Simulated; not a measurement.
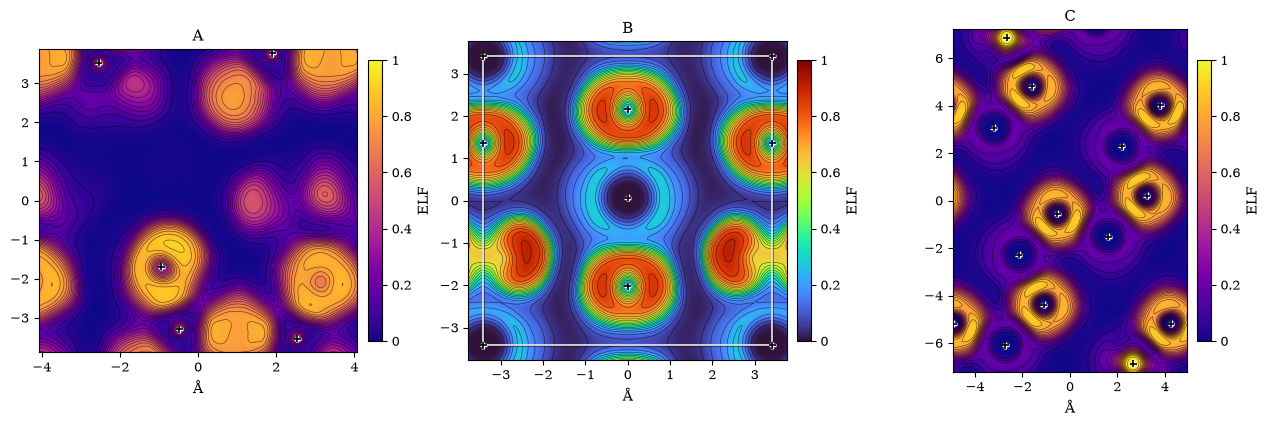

The ELF of 3 systems, each on a plane through atoms (crosses mark nuclei in the plane).

These are results of DFT PBE, scalar-relativistic, plane waves, PAW, not measurements.

System 1: Si$_{9}$O$_{19}$ (cell with a defect), the (100) plane of the calculation cell. 

```
Si O
1.0
     2.51002    4.34748   -5.50947
     2.51002   -4.34748   -5.50947
    -5.02004    0.00000   -5.50947
Si O
9 19
Direct
  0.70530 0.13311 0.17486
  0.34176 0.83478 0.84856
  0.00700 0.49133 0.48896
  0.88861 0.49120 0.91231
  0.60249 0.13222 0.61478
  0.27680 0.79047 0.29799
  0.72231 0.71118 0.22857
  0.34189 0.41898 0.88282
  0.04829 0.05254 0.59294
  0.62747 0.19842 0.37882
  0.28983 0.86734 0.06586
  0.87024 0.55862 0.68781
  0.10576 0.25911 0.54074
  0.80900 0.90013 0.19743
  0.42714 0.60532 0.84719
  0.81362 0.07730 0.66332
  0.49227 0.73452 0.34297
  0.11051 0.48165 0.90425
  0.86106 0.53014 0.35079
  0.52979 0.12409 0.08653
  0.14170 0.91157 0.77351
  0.74516 0.65903 0.02426
  0.45901 0.31267 0.70718
  0.13285 0.96292 0.40216
  0.83902 0.27760 0.02007
  0.50744 0.94581 0.70184
  0.18398 0.60059 0.38653
  0.35383 0.28214 0.10676
```

System 2: Sn$_{8}$O$_{17}$ (cell charge −2, with a compensating background) (cell with a defect), the (001) plane of the calculation cell. 

System 3: Zn$_{17}$CoS$_{18}$ (cell with a defect), the (011̄) plane of the calculation cell. Spin-polarised.

```xyz
36
Lattice="-5.7661 -3.3291 6.3046 5.7661 -3.3291 6.3046 0.0000 6.6581 6.3046" Properties=species:S:1:pos:R:3 pbc="T T T"
Co   -1.9237   -1.1068    6.2920
Zn    1.9237   -1.1147   12.6104
Zn    1.9119   -1.1067    6.3059
Zn    0.0073   -4.4358   12.6103
Zn   -0.0047    2.2139    6.3050
Zn   -0.0062    2.2282   12.6114
Zn    3.8425    2.2225   12.6084
Zn   -1.9221   -1.1080   12.6110
Zn   -3.8406    2.2288   12.6105
Zn   -0.0105   -2.2112    9.4473
Zn   -1.9224    1.0995    9.4477
Zn    3.8432   -2.2223    9.4702
Zn   -3.8359   -2.2123    9.4483
Zn    1.9209    1.1111    9.4572
Zn    1.9249    1.1139   15.7750
Zn   -0.0060    4.4439    9.4713
Zn   -0.0013   -2.2177   15.7633
Zn   -1.9229    1.1127   15.7624
S    -1.9233   -1.1090    8.6057
S    -3.8448    2.2232    8.6695
S     1.9240   -1.1089    8.6697
S    -0.0031    2.2203    2.3653
S    -0.0009    2.2241    8.6690
S     0.0016   -4.4383    8.6696
S    -1.9235   -1.1077    2.3590
S     3.8432    2.2218    8.6667
S     1.9184   -1.1096    2.3649
S    -0.0025   -2.2163   11.8121
S    -1.9234    1.1099   11.8118
S    -1.9232    1.0644    5.5331
S     1.9228    1.1133    5.5075
S     1.9190    1.1115   11.8199
S    -3.8035   -2.1932    5.5338
S    -0.0434   -2.1928    5.5343
S     0.0002    4.4405    5.5159
S     3.8426   -2.2147    5.5154
```

**Match each panel to its system.**

Panel A is system 1, Si$_{9}$O$_{19}$: the plane holds Si and O. Si–O (1.67 Å): the ELF peaks at about 0.90 between the atoms; a shared but strongly polarised pair. Panel B is system 2, Sn$_{8}$O$_{17}$: the plane holds Sn and O. Sn–O (2.06 Å): the ELF peaks at about 0.80 in the valence shell of O, 0.6 Å from its nucleus, and is about 0.25 at the midpoint (no localised pair shows between them). Panel C is system 3, Zn$_{17}$CoS$_{18}$: the plane holds Co, Zn and S. Co–S (2.30 Å): the ELF peaks at about 0.90 in the valence shell of S, 0.8 Å from its nucleus, and is about 0.50 at the midpoint.

Cost: 3 timed runs behind this (PBE relaxation; inputs of 25 to 36 atoms) took 34 to 82 s of wall time each, on 4 threads of AMD EPYC 9R45 (Zen 5). Launch command: `dft run input.yaml --threads 4 --pin off --max-ram 10240MiB --backend cpu --events-out ev --progress --plain --runs-dir out`. The hosts were shared with other jobs. The program was a development build.
